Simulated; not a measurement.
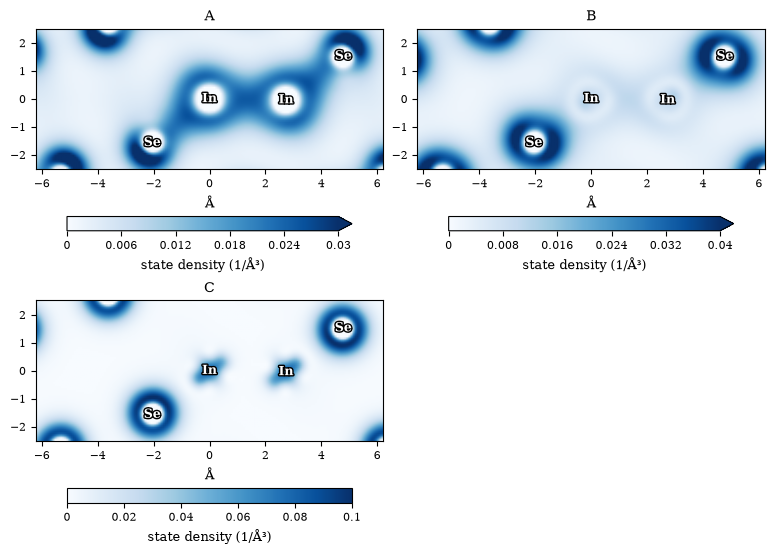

InSe: densities of the states in three energy windows, on the (010) plane of the conventional cell.

Space group C2/m; not relaxed (largest force 0.8 eV/Å); the calculation finds a residual pressure of about 3 GPa at this fixed cell.

Theory: DFT PBE, scalar-relativistic, plane waves, PAW.

Core electrons are frozen (PAW), so the fields are smoothed inside the atomic spheres.

```
In Se
1.0
    11.73581    0.00000    0.00000
     0.00000    4.11000    0.00000
    -1.59941    0.00000    4.32365
In Se
4 4
Direct
  0.38400 0.50000 0.00500
  0.88400 0.00000 0.00500
  0.11600 0.00000 0.99500
  0.61600 0.50000 0.99500
  0.16000 0.50000 0.64200
  0.66000 0.00000 0.64200
  0.34000 0.00000 0.35800
  0.84000 0.50000 0.35800
```

Match the panels to the energy ranges (zero at the valence-band maximum): −13.4 to −11.4 eV, −6.6 to −4.4 eV and −4.4 to −2.2 eV.

Answer. Panel A: −6.6 to −4.4 eV, the lower third of the upper valence band, mainly In 5s (45 %), Se 4p (40 %) and In 5p (10 %).
Panel B: −4.4 to −2.2 eV, the middle third of the upper valence band, mainly Se 4p (65 %) and In 5p (25 %).
Panel C: −13.4 to −11.4 eV, a separate group of bands, mainly Se 4s (70 %), In 5p (15 %) and In 4d (10 %).
The characters are Löwdin shares on a minimal set of atomic orbitals.

Cost: of two timed runs behind this (inputs of 4 atoms), the shorter took 12 s of wall time and the longer 32 s, on 2 threads of Intel Xeon Platinum 8488C (Sapphire Rapids). Launch command: `dft run input.yaml --threads 2 --pin off --max-ram 4096MiB --backend cpu --events-out ev --progress --plain --runs-dir out`. The hosts were shared, and the program was a development build.
